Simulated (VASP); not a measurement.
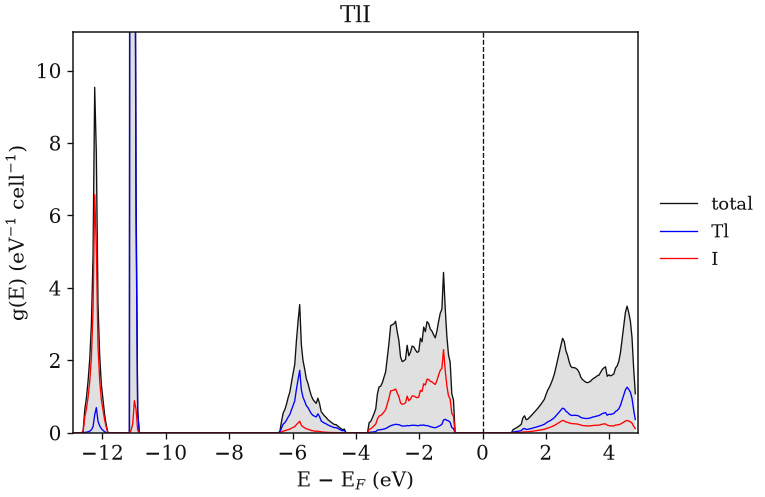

Density of states. Energies are counted from the Fermi level. The partial curves are projected inside the PAW spheres; the rest of the total lies in parts that aren't drawn and between the spheres.

Calculation on CsCl-type TlI, space group Pm-3m, 2 atoms in the cell; cubic a = 4.198 Å.

VASP; PBE, VASP PAW PBE potentials, release 64 (Tl_d, I), no spin polarisation, no spin-orbit coupling, 6×6×6 k mesh in the self-consistent step, 520 eV cutoff.

> Is there a gap at the Fermi level, and how wide?

There is a gap; over the k points computed it is 1.84 eV.

> Which states form the top of the valence band?

By projected weight, the top eV of the valence band is I (86 %) and Tl (14 %).

The density of states was taken on a 9×9×9 mesh with the tetrahedron method. Spin-orbit coupling is left out, which matters for Tl and I.

Timing: the VASP run behind this (2 atoms in its input) took 21 s of wall time on one MPI rank of Intel Xeon 6975P-C (Granite Rapids). Launch command: `mpirun -np 1 vasp_std > vasp.out`. The host was shared with other jobs, which can slow a run.
